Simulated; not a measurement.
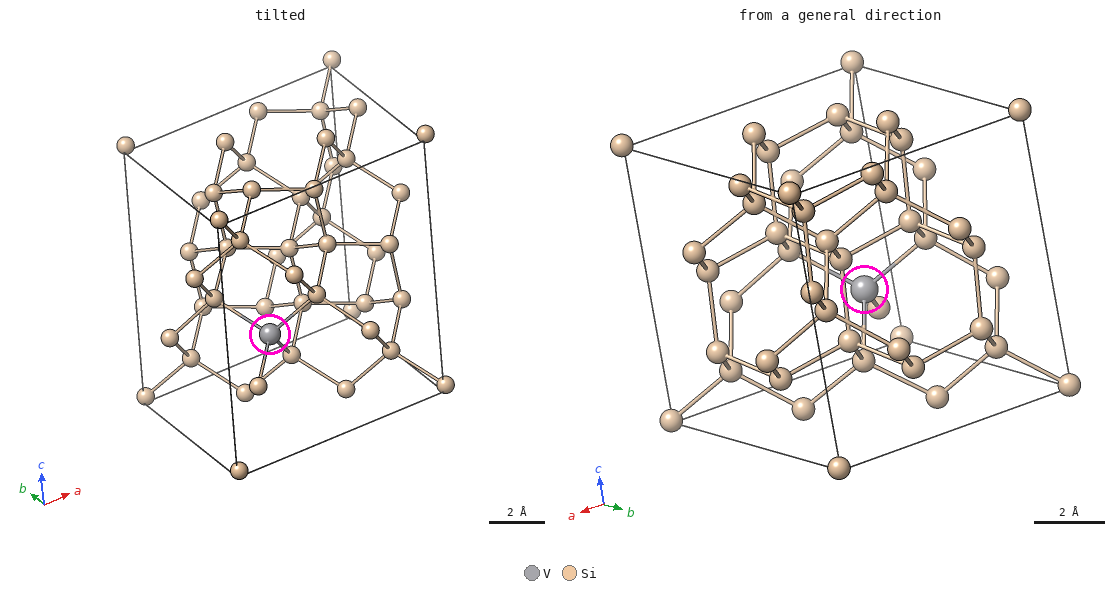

A ball-and-stick picture of a crystal structure, seen slightly off an axis and from a general direction. The wireframe shows the supercell. The host is Si, in a cell of 36 sites, and the cell carries a charge of +1. A ring marks the defect's site.

> What kind of defect was put in?

Vanadium on a silicon site (a substitutional impurity). It is bonded to four Si in a tetrahedral arrangement at about 2.4 Å.

Method used: DFT PBE, scalar-relativistic, plane waves, PAW. It ran with a 420 eV plane-wave basis, 2×2×2 k-mesh, Gaussian smearing of 0.02 eV, collinear spins.

> Does the defective cell carry a moment?

No net moment in this solution.

The atoms were relaxed in the host's cell with DFT PBE, scalar-relativistic, plane waves, PAW.

Time and hardware: the PBE relaxation behind this (36 atoms in its input) took 2.8 min (wall time) on 4 threads of Arm Neoverse V2, with a peak memory of 2 GiB. The machine was shared with other jobs. The program was a development build.
